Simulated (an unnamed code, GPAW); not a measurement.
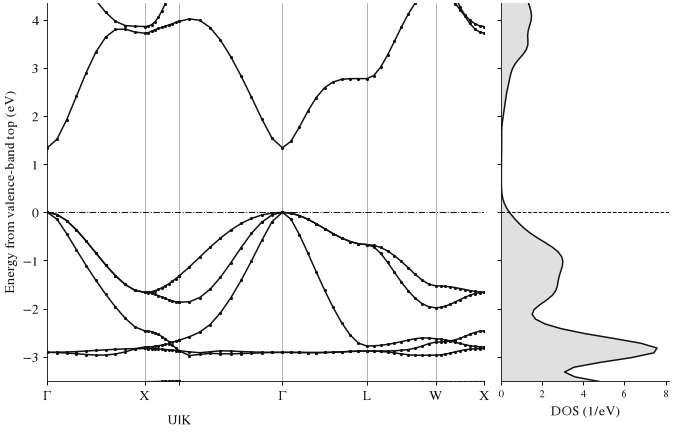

Band structure and density of states. Energies are counted from the top of the valence band. The DOS curve is built from the levels of the k mesh with Gaussians 0.55 eV wide, which also blur the band edges; ripples of that width can come from the mesh.

Question: Which system does the plot belong to?
A. zincblende CdTe, space group F-43m (No. 216), 2 atoms in the primitive cell (cubic a = 6.410 Å); PBEint+SOC
B. zincblende AgI, space group F-43m (No. 216), 2 atoms in the primitive cell, relaxed with r2SCAN (cubic a = 6.577 Å); PBE
C. CuI, space group P4/nmm (No. 129), 4 atoms in the cell (a = 4.090 Å, c = 6.551 Å (tetragonal axes)); PBEsol

Answer: B. The material is gapped. The gap along this path is 1.34 eV and direct: both edges lie at Γ. Three bands meet at the valence-band top at Γ: it is triply degenerate (spin aside). The direct gaps are 1.34 eV at Γ, 3.45 eV at L and 5.38 eV at X. A face-centred cubic lattice: the path Γ–X–U|K–Γ–L–W–X runs through the special points of its Brillouin zone.

Computed with the unnamed code: PBE, unnamed-code PAW set, no spin polarisation, no spin-orbit coupling, 6×6×6 k mesh, 420 eV cutoff.

Spin-orbit coupling is left out, which matters for I. LDA, GGA and most meta-GGA functionals understate gaps.

Wall times: PBE band structure in the unnamed code (2 atoms), 2.3 s on 2 threads of AMD EPYC 7R13 (Zen 3); PBEsol band structure in the unnamed code (4 atoms), 17 s on 2 threads of Intel Xeon at 2.7 GHz. Each time covers all that its run computed. The hosts were shared, so the times are rough. The unnamed code was a development build.
